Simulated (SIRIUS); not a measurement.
# ZrB (Fm-3m) in SIRIUS: notebook, part 2 of 2

SIRIUS 7.12.0. Earlier steps stand in the parts before.

**3. Band structure, PBE, spin-orbit coupling, no magnetisation**

sirius.json reads:

```json
{
  "control": {
    "processing_unit": "cpu",
    "std_evp_solver_name": "lapack",
    "gen_evp_solver_name": "lapack",
    "verbosity": 2,
    "print_forces": true,
    "ortho_rf": true,
    "use_second_variation": true,
    "rmt_max": 3.0,
    "num_bands_to_print": 24,
    "save_wf": true
  },
  "parameters": {
    "electronic_structure_method": "full_potential_lapwlo",
    "xc_functionals": ["XC_GGA_X_PBE", "XC_GGA_C_PBE"],
    "core_relativity": "dirac",
    "valence_relativity": "iora",
    "num_fv_states": 41,
    "smearing": "fermi_dirac",
    "smearing_width": 0.0018374661,
    "pw_cutoff": 20,
    "gk_cutoff": 3.71,
    "lmax_apw": 11,
    "lmax_rho": 8,
    "lmax_pot": 8,
    "num_mag_dims": 3,
    "auto_rmt": 0,
    "ngridk": [10, 10, 10],
    "shiftk": [0, 0, 0],
    "num_dft_iter": 80,
    "energy_tol": 1e-07,
    "density_tol": 5e-05,
    "use_symmetry": true,
    "so_correction": true
  },
  "settings": {"tol_ne": 1e-10},
  "iterative_solver": {"type": "exact"},
  "mixer": {"type": "anderson", "beta": 0.4, "max_history": 8},
  "unit_cell": {
    "lattice_vectors": [[0.0, 4.3936132398, 4.3936132398], [4.3936132398, 0.0, 4.3936132398], [4.3936132398, 4.3936132398, 0.0]],
    "atom_types": ["B", "Zr"],
    "atom_files": {"B": "B.json", "Zr": "Zr.json"},
    "atoms": {"B": [[0.5, 0.5, 0.5, 0.0, 0.0, 0.0]], "Zr": [[0.0, 0.0, 0.0, 0.0, 0.0, 0.0]]}
  }
}
```

B.json reads:

```json
{
  "name": "boron",
  "symbol": "B",
  "number": 5,
  "mass": 10.811,
  "rmin": 1e-06,
  "rmt": 1.75,
  "nrmt": 800,
  "rinf": 17.81,
  "core": "1s",
  "valence": [
    {"basis": [{"enu": 0.15, "dme": 0, "n": 0, "auto": 0}, {"enu": 0.15, "dme": 1, "n": 0, "auto": 0}]},
    {"l": 0, "n": 1, "basis": [{"enu": 0.1959, "dme": 0, "n": 0, "auto": 0}]},
    {"l": 1, "n": 2, "basis": [{"enu": 0.25, "dme": 0, "n": 0, "auto": 0}]},
    {"l": 2, "n": 3, "basis": [{"enu": 0.25, "dme": 0, "n": 0, "auto": 0}]},
    {"l": 3, "n": 4, "basis": [{"enu": 0.25, "dme": 0, "n": 0, "auto": 0}]}
  ],
  "lo": [
    {
      "l": 0,
      "basis": [{"enu": 0.1959, "dme": 0, "n": 0, "auto": 0}, {"enu": 0.1959, "dme": 1, "n": 0, "auto": 0}]
    },
    {
      "l": 0,
      "basis": [{"enu": 0.1959, "dme": 1, "n": 0, "auto": 0}, {"enu": 0.1959, "dme": 2, "n": 0, "auto": 0}]
    },
    {
      "l": 0,
      "basis": [{"enu": 0.1959, "dme": 0, "n": 0, "auto": 0}, {"enu": 4.1143, "dme": 0, "n": 0, "auto": 0}]
    },
    {"l": 1, "basis": [{"enu": 0.25, "dme": 0, "n": 0, "auto": 0}, {"enu": 0.25, "dme": 1, "n": 0, "auto": 0}]},
    {"l": 1, "basis": [{"enu": 0.25, "dme": 1, "n": 0, "auto": 0}, {"enu": 0.25, "dme": 2, "n": 0, "auto": 0}]},
    {"l": 1, "basis": [{"enu": 0.25, "dme": 0, "n": 0, "auto": 0}, {"enu": 4.7561, "dme": 0, "n": 0, "auto": 0}]},
    {"l": 2, "basis": [{"enu": 0.25, "dme": 0, "n": 0, "auto": 0}, {"enu": 0.25, "dme": 1, "n": 0, "auto": 0}]},
    {"l": 2, "basis": [{"enu": 0.25, "dme": 1, "n": 0, "auto": 0}, {"enu": 0.25, "dme": 2, "n": 0, "auto": 0}]},
    {"l": 2, "basis": [{"enu": 0.25, "dme": 0, "n": 0, "auto": 0}, {"enu": 5.3439, "dme": 0, "n": 0, "auto": 0}]},
    {"l": 3, "basis": [{"enu": 0.25, "dme": 0, "n": 0, "auto": 0}, {"enu": 0.25, "dme": 1, "n": 0, "auto": 0}]}
  ],
  "free_atom": [... radial grid and density of the free atom, the start of the SCF ...]
}
```

Zr.json reads:

```json
{
  "name": "zirconium",
  "symbol": "Zr",
  "number": 40,
  "mass": 91.224,
  "rmin": 1e-06,
  "rmt": 2.54,
  "nrmt": 800,
  "rinf": 17.42,
  "core": "1s2s2p3s3p3d",
  "valence": [
    {"basis": [{"enu": 0.15, "dme": 0, "n": 0, "auto": 0}, {"enu": 0.15, "dme": 1, "n": 0, "auto": 0}]},
    {"l": 0, "n": 1, "basis": [{"enu": 0.25, "dme": 0, "n": 0, "auto": 0}]},
    {"l": 1, "n": 2, "basis": [{"enu": 0.25, "dme": 0, "n": 0, "auto": 0}]},
    {"l": 2, "n": 3, "basis": [{"enu": 0.25, "dme": 0, "n": 0, "auto": 0}]},
    {"l": 3, "n": 4, "basis": [{"enu": 0.25, "dme": 0, "n": 0, "auto": 0}]}
  ],
  "lo": [
    {"l": 0, "basis": [{"enu": 0.25, "dme": 0, "n": 0, "auto": 0}, {"enu": 0.25, "dme": 1, "n": 0, "auto": 0}]},
    {
      "l": 0,
      "basis": [{"enu": -1.6112, "dme": 0, "n": 4, "auto": 1}, {"enu": -1.6112, "dme": 1, "n": 4, "auto": 1}]
    },
    {
      "l": 0,
      "basis": [{"enu": -1.6112, "dme": 1, "n": 4, "auto": 1}, {"enu": 0.25, "dme": 0, "n": 0, "auto": 0}]
    },
    {"l": 0, "basis": [{"enu": 0.25, "dme": 0, "n": 0, "auto": 0}, {"enu": 2.73, "dme": 0, "n": 0, "auto": 0}]},
    {"l": 1, "basis": [{"enu": 0.25, "dme": 0, "n": 0, "auto": 0}, {"enu": 0.25, "dme": 1, "n": 0, "auto": 0}]},
    {
      "l": 1,
      "basis": [{"enu": -0.8059, "dme": 0, "n": 4, "auto": 1}, {"enu": -0.8059, "dme": 1, "n": 4, "auto": 1}]
    },
    {
      "l": 1,
      "basis": [{"enu": -0.8059, "dme": 1, "n": 4, "auto": 1}, {"enu": 0.25, "dme": 0, "n": 0, "auto": 0}]
    },
    {"l": 1, "basis": [{"enu": 0.25, "dme": 0, "n": 0, "auto": 0}, {"enu": 3.102, "dme": 0, "n": 0, "auto": 0}]},
    {"l": 2, "basis": [{"enu": 0.25, "dme": 0, "n": 0, "auto": 0}, {"enu": 0.25, "dme": 1, "n": 0, "auto": 0}]},
    {"l": 2, "basis": [{"enu": 0.25, "dme": 1, "n": 0, "auto": 0}, {"enu": 0.25, "dme": 2, "n": 0, "auto": 0}]},
    {"l": 2, "basis": [{"enu": 0.25, "dme": 0, "n": 0, "auto": 0}, {"enu": 2.668, "dme": 0, "n": 0, "auto": 0}]},
    {"l": 3, "basis": [{"enu": 0.25, "dme": 0, "n": 0, "auto": 0}, {"enu": 0.25, "dme": 1, "n": 0, "auto": 0}]},
    {"l": 3, "basis": [{"enu": 0.25, "dme": 0, "n": 0, "auto": 0}, {"enu": 2.947, "dme": 0, "n": 0, "auto": 0}]}
  ],
  "free_atom": [... radial grid and density of the free atom, the start of the SCF ...]
}
```

sirius_start.json reads:

```json
{
  "control": {
    "processing_unit": "cpu",
    "std_evp_solver_name": "lapack",
    "gen_evp_solver_name": "lapack",
    "verbosity": 1,
    "print_forces": false,
    "ortho_rf": true,
    "use_second_variation": true,
    "rmt_max": 3.0,
    "num_bands_to_print": 24,
    "save_wf": false
  },
  "parameters": {
    "electronic_structure_method": "full_potential_lapwlo",
    "xc_functionals": ["XC_LDA_X", "XC_LDA_C_PW"],
    "core_relativity": "dirac",
    "valence_relativity": "iora",
    "num_fv_states": 41,
    "smearing": "fermi_dirac",
    "smearing_width": 0.0055123983,
    "pw_cutoff": 20,
    "gk_cutoff": 2.97,
    "lmax_apw": 11,
    "lmax_rho": 8,
    "lmax_pot": 8,
    "num_mag_dims": 3,
    "auto_rmt": 0,
    "ngridk": [4, 4, 4],
    "shiftk": [0, 0, 0],
    "num_dft_iter": 30,
    "energy_tol": 0.01,
    "density_tol": 0.05,
    "use_symmetry": true,
    "so_correction": true
  },
  "settings": {"tol_ne": 1e-10},
  "iterative_solver": {"type": "exact"},
  "mixer": {"type": "anderson", "beta": 0.4, "max_history": 8},
  "unit_cell": {
    "lattice_vectors": [[0.0, 4.3936132398, 4.3936132398], [4.3936132398, 0.0, 4.3936132398], [4.3936132398, 4.3936132398, 0.0]],
    "atom_types": ["B", "Zr"],
    "atom_files": {"B": "B.json", "Zr": "Zr.json"},
    "atoms": {"B": [[0.5, 0.5, 0.5, 0.0, 0.0, 0.0]], "Zr": [[0.0, 0.0, 0.0, 0.0, 0.0, 0.0]]}
  }
}
```

sirius_bands.json reads:

```json
{
  "control": {
    "processing_unit": "cpu",
    "std_evp_solver_name": "lapack",
    "gen_evp_solver_name": "lapack",
    "verbosity": 2,
    "print_forces": true,
    "ortho_rf": true,
    "use_second_variation": true,
    "rmt_max": 3.0,
    "num_bands_to_print": 24,
    "save_wf": true
  },
  "parameters": {
    "electronic_structure_method": "full_potential_lapwlo",
    "xc_functionals": ["XC_GGA_X_PBE", "XC_GGA_C_PBE"],
    "core_relativity": "dirac",
    "valence_relativity": "iora",
    "num_fv_states": 41,
    "smearing": "fermi_dirac",
    "smearing_width": 0.0018374661,
    "pw_cutoff": 20,
    "gk_cutoff": 3.71,
    "lmax_apw": 11,
    "lmax_rho": 8,
    "lmax_pot": 8,
    "num_mag_dims": 3,
    "auto_rmt": 0,
    "ngridk": [10, 10, 10],
    "shiftk": [0, 0, 0],
    "num_dft_iter": 80,
    "energy_tol": 1e-07,
    "density_tol": 5e-05,
    "use_symmetry": true,
    "so_correction": true
  },
  "settings": {"tol_ne": 1e-10},
  "iterative_solver": {"type": "exact"},
  "mixer": {"type": "anderson", "beta": 0.4, "max_history": 8},
  "unit_cell": {
    "lattice_vectors": [[0.0, 4.3936132398, 4.3936132398], [4.3936132398, 0.0, 4.3936132398], [4.3936132398, 4.3936132398, 0.0]],
    "atom_types": ["B", "Zr"],
    "atom_files": {"B": "B.json", "Zr": "Zr.json"},
    "atoms": {"B": [[0.5, 0.5, 0.5, 0.0, 0.0, 0.0]], "Zr": [[0.0, 0.0, 0.0, 0.0, 0.0, 0.0]]}
  },
  "kpoints_rel": {
    "G": [0.0, 0.0, 0.0],
    "K": [0.375, 0.375, 0.75],
    "L": [0.5, 0.5, 0.5],
    "U": [0.625, 0.25, 0.625],
    "W": [0.5, 0.25, 0.75],
    "X": [0.5, 0.0, 0.5]
  },
  "kpoints_path": ["G", "X", "W", "K", "G", "L", "U", "W", "L", "K"]
}
```

Potentials or basis: all-electron FP-LAPW, apw+lo standard.

The run is started by

```console
> OMP_NUM_THREADS=1 sirius.scf --input=sirius_start.json --output=start.json
> OMP_NUM_THREADS=1 sirius.scf --input=sirius.json --output=output.json --task=1
> OMP_NUM_THREADS=1 sirius.scf --input=sirius_bands.json --output=bands_out.json --task=2
```

Run time: 2.6 min. Hardware: 1 thread of Arm Neoverse N1, shared host; peak memory 1.1 GiB.

The run converged. Its results:

- Band gap along the path: none (metal or under the smearing width)
- All electrons inside the program's atomic spheres: Zr 38.18; B 3.92 (radii B 1.75, Zr 2.54 bohr)

Levels at the corners of the path, in eV from the Fermi level:
| point | band 12 | band 13 | band 14 | band 15 | band 16 | band 17 | band 18 | band 19 | band 20 | band 21 |
| --- | --- | --- | --- | --- | --- | --- | --- | --- | --- | --- |
| Γ | 1.89 | 1.95 | 1.95 | 1.95 | 1.95 | 3.71 | 3.71 | 3.71 | 3.71 | 3.79 |
| X | -1.11 | -0.30 | -0.30 | 2.47 | 2.47 | 2.64 | 2.64 | 5.48 | 5.48 | 6.90 |
| W | -1.04 | -0.96 | -0.96 | -0.88 | -0.88 | 5.19 | 5.19 | 5.22 | 5.22 | 6.95 |
| K | -1.74 | -0.71 | -0.71 | 0.29 | 0.29 | 3.22 | 3.22 | 6.06 | 6.06 | 7.29 |
| Γ | 1.89 | 1.95 | 1.95 | 1.95 | 1.95 | 3.71 | 3.71 | 3.71 | 3.71 | 3.79 |
| L | -3.61 | -1.42 | -1.42 | -1.40 | -1.40 | 5.78 | 5.78 | 5.78 | 5.78 | 7.38 |
| U | -1.74 | -0.71 | -0.71 | 0.29 | 0.29 | 3.22 | 3.22 | 6.06 | 6.06 | 7.29 |
| W | -1.04 | -0.96 | -0.96 | -0.88 | -0.88 | 5.19 | 5.19 | 5.22 | 5.22 | 6.95 |
| L | -3.61 | -1.42 | -1.42 | -1.40 | -1.40 | 5.78 | 5.78 | 5.78 | 5.78 | 7.38 |
| K | -1.74 | -0.71 | -0.71 | 0.29 | 0.29 | 3.22 | 3.22 | 6.06 | 6.06 | 7.29 |

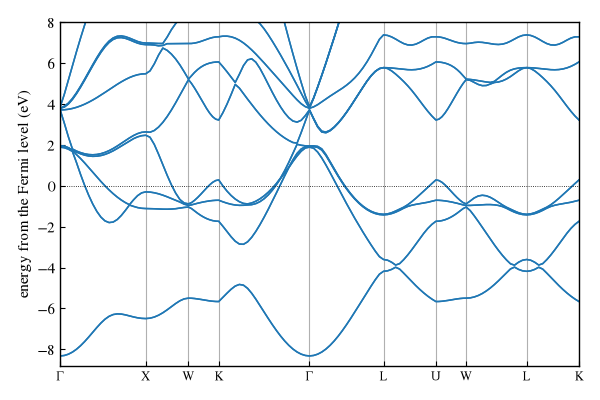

Bands along the path. Deeper bands lie below the picture.

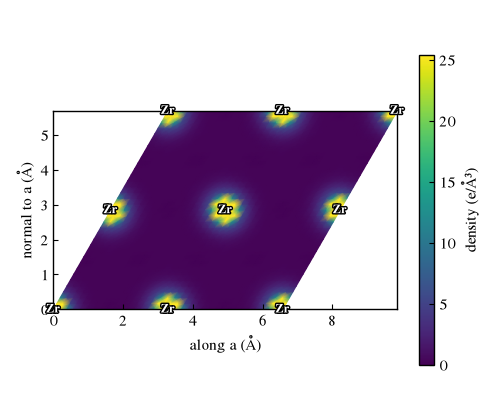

Electron density as the program wrote it (all-electron density) in the ac plane at y = 0.000 (fractional), which holds Zr.

Caveat: spin-orbit coupling enters by second variation, whose total energy isn't converged in the number of states and isn't listed, and the forces lack its term.
